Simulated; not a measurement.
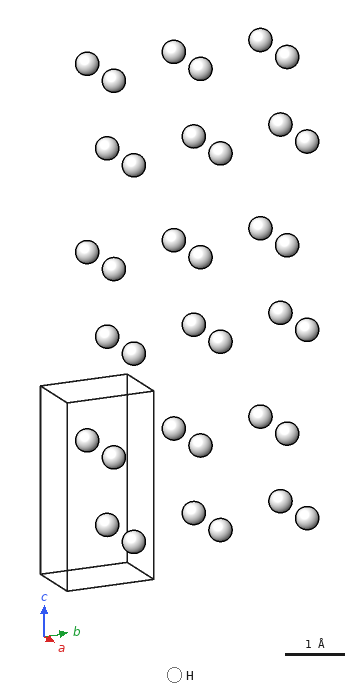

The starting point is crystalline H (set up in P6_3/mmc). The picture is a ball-and-stick view of the cell of the calculation, repeated 2 × 3 × 3 with one cell outlined, seen slightly off an axis.

Theory: DFT, r2SCAN, PAW with the program's default frozen-core files, scalar-relativistic. (plane-wave cutoff 500 eV; k-point mesh 13 × 13 × 7; occupations fermi dirac; smearing width 0.01 eV; no spin polarisation)

Now this is done to it. All lengths are scaled by −1.4 % (volume −4.0 %), the atoms keeping their fractional coordinates. No relaxation follows.

Predict the response.

Answer. The space group stays P6_3/mmc (No. 194). The energy falls by 35.1 meV per atom. The pressure goes from −24.6 to −24.8 GPa. The principal stresses (compression positive) are −27.7 GPa along c and −23.3 GPa across it. All forces vanish by symmetry.

The changed structure in the same view:

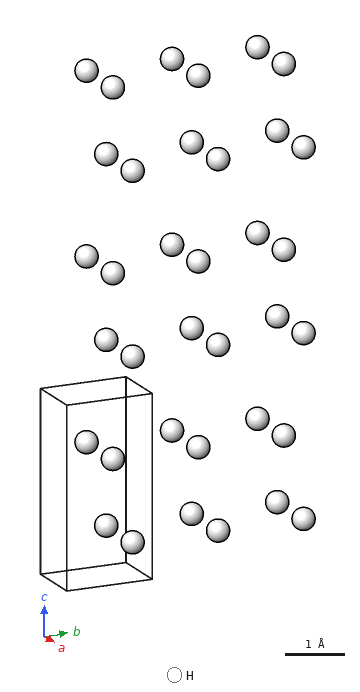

Time and hardware: of two timed runs behind this (inputs of 2 atoms), the shorter took 1.6 s of wall time and the longer 1.9 s, on one thread (processor not recorded). The program was a development build.
